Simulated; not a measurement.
Read the following structure.

```yaml
crystal:
  lattice:
    - [5.05800, 0.00000, 0.00000]
    - [0.00000, 5.53654, 0.00000]
    - [0.00000, 0.00000, 9.48458]
  atoms:
    - { symbol: Si, position: [0.50000, 0.77085, 0.00000] }
    - { symbol: Si, position: [0.50000, 0.22915, 0.00000] }
    - { symbol: Si, position: [0.50000, 0.00000, 0.27485] }
    - { symbol: Si, position: [0.00000, 0.00000, 0.22515] }
    - { symbol: Si, position: [0.50000, 0.27085, 0.50000] }
    - { symbol: Si, position: [0.50000, 0.72915, 0.50000] }
    - { symbol: Si, position: [0.50000, 0.50000, 0.77485] }
    - { symbol: Si, position: [0.00000, 0.50000, 0.72515] }
    - { symbol: Si, position: [0.00000, 0.77085, 0.50000] }
    - { symbol: Si, position: [0.00000, 0.22915, 0.50000] }
    - { symbol: Si, position: [0.00000, 0.00000, 0.77485] }
    - { symbol: Si, position: [0.50000, 0.00000, 0.72515] }
    - { symbol: Si, position: [0.00000, 0.27085, 0.00000] }
    - { symbol: Si, position: [0.00000, 0.72915, 0.00000] }
    - { symbol: Si, position: [0.00000, 0.50000, 0.27485] }
    - { symbol: Si, position: [0.50000, 0.50000, 0.22515] }
```

Give a crystallographic description of this input.

Answer. The element is silicon. It belongs to space group Fmmm (No. 69) and has a face-centred orthorhombic lattice. The cell holds 16 atoms. Within bonding distance, the neighbour counts come to Si 4 to 5 (mean 4.5).

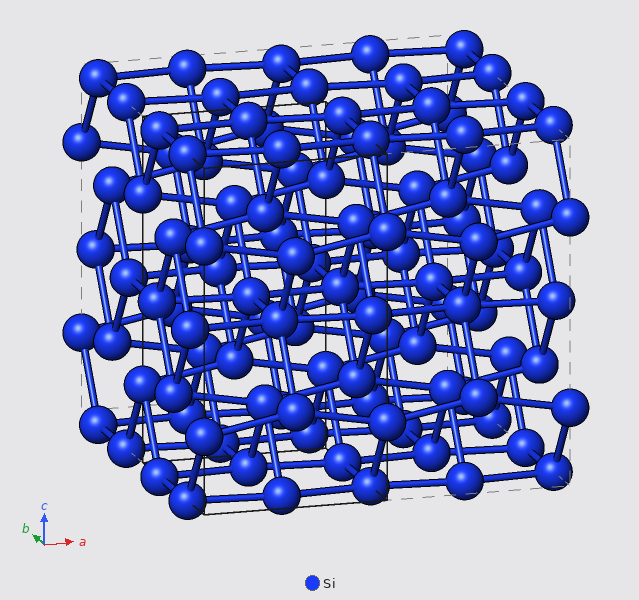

A ball-and-stick rendering, viewed slightly off an axis. The drawing covers 2×2×1 cells, and the solid lines enclose one conventional unit cell.

Origin of the cell: a structure listed in the Materials Project. The cell was then strained or its atoms displaced on purpose. It went into a calculation with the program.

At this level of theory the run's own cell isn't at rest (stretched, at -8 GPa), so its distances can differ from those at equilibrium, the more so the softer the solid.

Run time: the r2SCAN single point behind this (8 atoms in its input) took 26 s (wall time) on 2 threads of Arm Neoverse V2, with a peak memory of 0.95 GiB. The command was `dft run input.yaml --threads 2 --pin off --max-ram 5120MiB --backend cpu --events-out ev --progress --plain --runs-dir out`. The host was shared with other jobs. The program was a development build.
